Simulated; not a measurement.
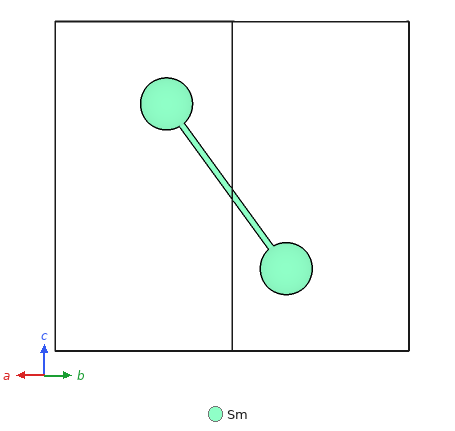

View along [110], drawn as a ball-and-stick model. The frame is the unit cell; atoms at its boundary are shown with their periodic copies.

Cell constants: a = 3.644 Å, b = 3.644 Å, c = 5.876 Å, α = 90.00°, β = 90.00°, γ = 120.00°.

Connected in the drawing: Sm–Sm up to 3.97 Å (cut-off distances).

### How many atoms make up the cell?

2 (samarium), counting shared atoms by their share.

### How do the bonded atoms link up through the crystal?

The bonds build a three-dimensional framework.

### If the small displacements are ignored, what structure is it?

Strictly the space group is P2_1/m (No. 11, within 0.01 Å). It is a distorted form of a primitive hexagonal structure, space group P6_3/mmc (No. 194) within 0.25 Å: hexagonal close-packed (Mg type).

The structure was taken from a structure as deposited in the Crystallography Open Database. The cell was then strained or its atoms displaced on purpose. A calculation with the program used it as input.

Time and hardware: the run behind this (2 atoms in its input) took 9.4 min of wall time on one thread (processor not recorded). The program was a development build.
